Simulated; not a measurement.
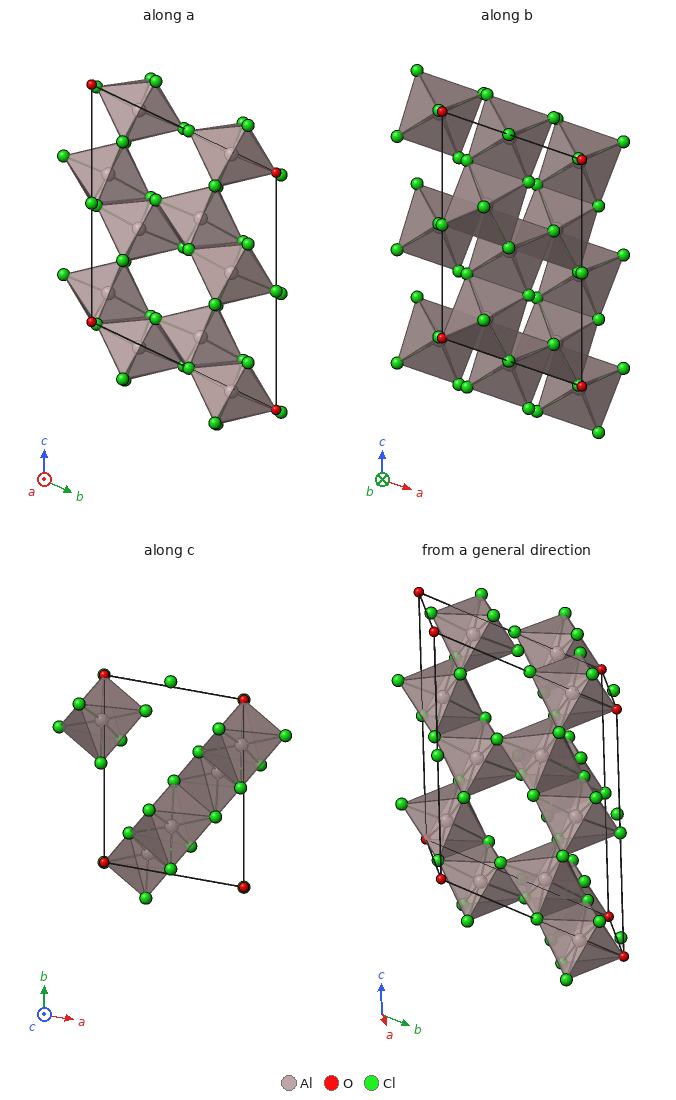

Polyhedral representation of a periodic structure, projected along the a axis, along the b axis, along the c axis and from a general direction. Thin lines show the cell (the run's own, in a reduced setting), with boundary atoms drawn in all their periodic places. Some atoms of the next cells are drawn as well.

The cell measures a = 7.07 Å, b = 9.77 Å, c = 11.82 Å, α = 113.66°, β = 106.39°, γ = 92.34°.

The composition is Al₈Cl₂₃O.

### What are the neighbours of Cl?

Two Al in a bent arrangement at about 2.3 Å.

### Describe the bonded network.

The contacts within bonding distance build Al8Cl23O layers parallel to (1-10).

It goes back to a structure as deposited in the Crystallography Open Database, repeated into a supercell with a point defect put in. Earlier steps of the study may have refined or changed the cell and positions. The program was used for an electronic-structure calculation on it.

At this level of theory the cell isn't at rest (force components up to 3.4 eV/Å), so its distances can differ from those at equilibrium, the more so the softer the solid.

The run behind this (32 atoms in its input) took 4.3 min of wall time on one thread of Arm Neoverse V1. The command was `dft run input.yaml --threads 1 --pin off --max-ram 3072MiB --backend cpu --events-out ev --progress --plain --runs-dir out`. The host was shared with other jobs. The program was a development build.
